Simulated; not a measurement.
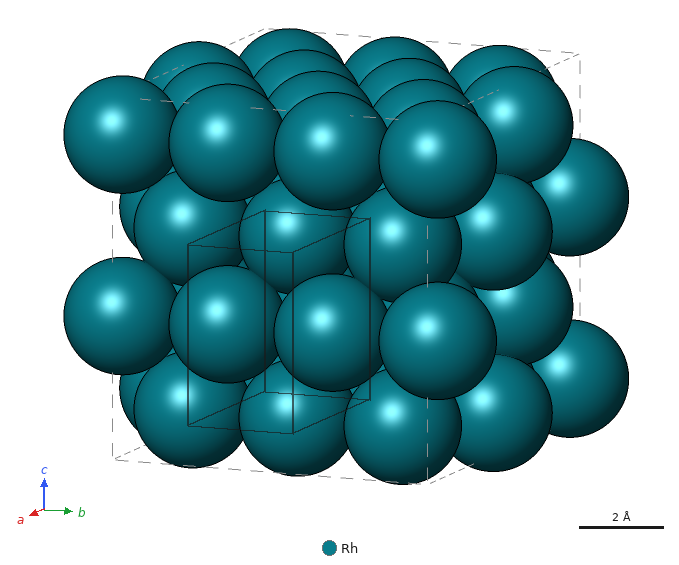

This space-filling model is shown slightly off an axis. A 2×3×2 array of cells is drawn; the conventional unit cell has the solid edges.

What structure is drawn here?

The element is rhodium. The symmetry is that of C2/m (No. 12), on a base-centred monoclinic lattice. The cell holds four atoms.

It goes back to a structure listed in the Materials Project. The cell was then strained or its atoms displaced on purpose. The program was used for an electronic-structure calculation on it.

At this level of theory the run's own cell isn't at rest (stretched, at -7 GPa and force components up to 1.6 eV/Å), so its distances can differ from those at equilibrium, the more so the softer the solid.

Run time: the PBEsol single point behind this (2 atoms in its input) needed 30 s on one thread of Intel Xeon at 2.7 GHz, with a peak memory of 0.71 GiB. The host was shared with other jobs. The program was a development build.
